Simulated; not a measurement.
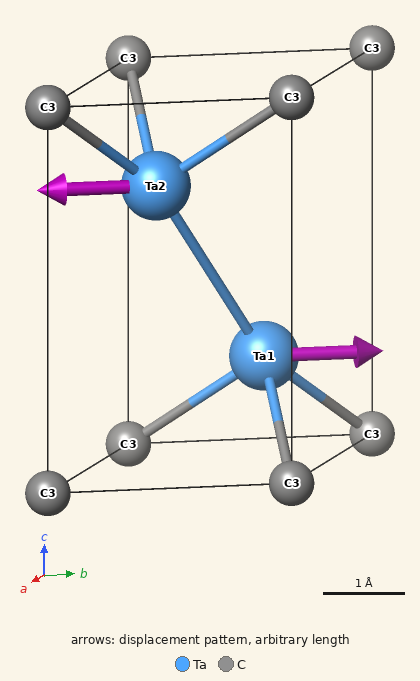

Normal modes of a crystal of Ta2C at 0.98 times its rest volume, at the zone centre. The optical levels lie at 133 (×2), 224, 665, 681 (×2) cm⁻¹. One mode is drawn. The purple arrows are the displacements of the atoms (eigenvector over the root of the mass), of arbitrary overall length and sign. Style: ball-and-stick. Shown: the cell of the calculation, slightly off an axis.

Level of theory: DFT PBEsol, scalar-relativistic, plane waves, PAW. (plane-wave cutoff 420 eV; k-point mesh 18 × 18 × 8; occupations fermi dirac; smearing width 0.15 eV; no spin polarisation)

The frequencies depend somewhat on the k-mesh and the smearing.

**To which level does it belong?**

The level at 133 cm⁻¹. This is the E_g mode (doubly degenerate; one member of the set is drawn), the lowest optical level, Raman-active by symmetry. The C atoms stay at rest; atoms of one kind move against one another, with no net shift of their sublattice.

Cost: the PBEsol phonon run behind this needed 4.7 min on one thread of AMD EPYC 7R43 (Zen 3), with a peak memory of 1.8 GiB. Launch command: `dft run input.yaml --threads 1 --pin off --max-ram 3072MiB --backend cpu --events-out ev --progress --plain --runs-dir out`. The host was shared, and the program was a development build.
